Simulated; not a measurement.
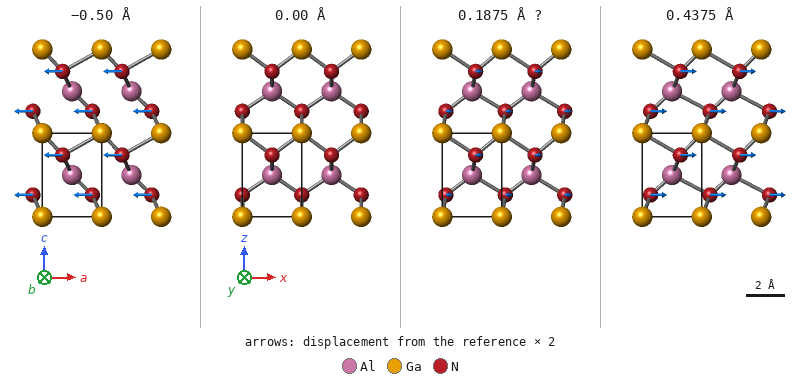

A scan of crystalline AlGaN2 (P-4m2): the whole N sublattice is shifted rigidly, along Cartesian [1 0 0], all else fixed. The picture is a ball-and-stick view of the cell of the calculation, repeated 2 × 2 × 2 with one cell outlined, seen along the b axis. Blue arrows: displacements from the reference.

Computed with an electronic-structure code, DFT r2SCAN, scalar-relativistic, plane waves, PAW. (plane-wave cutoff 500 eV; k-point mesh 8 × 8 × 6; occupations gaussian; smearing width 0.05 eV; no spin polarisation). Energies (free energies at the smearing named) are counted from the cell as listed in its source, which wasn't relaxed.

```
displacement (Å)  ΔE (eV/cell)
         −0.5000          4.19
         −0.2500          0.92
          0.0000          0.00
          0.0625          0.05
          0.1250          0.22
          0.1875             ?
          0.3125          1.47
          0.3750          2.19
          0.4375          3.09
```

**Estimate the missing energy from the other rows, and compare with the calculation.**

A straight line between the two neighbours gives 0.64 eV/cell. A cubic through the four nearest rows (0.0625, 0.1250, 0.3125, 0.3750) gives, with Lagrange weights, (−0.3000)(0.05) + (1.0000)(0.22) + (0.5000)(1.47) + (−0.2000)(2.19) = 0.50 eV/cell. The calculation gives 0.50 eV/cell, so the cubic is right to the digits shown and the straight line 0.14 eV/cell too high, as the curve bends upwards here.

The whole profile:

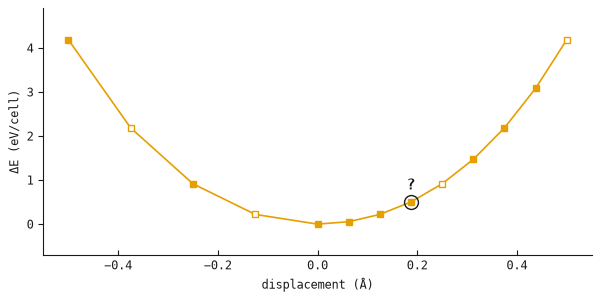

Run times: 9 of the runs behind this (r2SCAN single point; inputs of 4 atoms) took 4.9 to 35 s of wall time each (median 30 s), on one thread of Intel Xeon 6975P-C (Granite Rapids) or Intel Xeon Platinum 8259CL (Skylake/Cascade Lake). Launch command: `dft run input.yaml --threads 1 --pin off --max-ram 2560MiB --backend cpu --events-out ev --progress --plain --runs-dir out`. The hosts were shared, and the program was a development build.
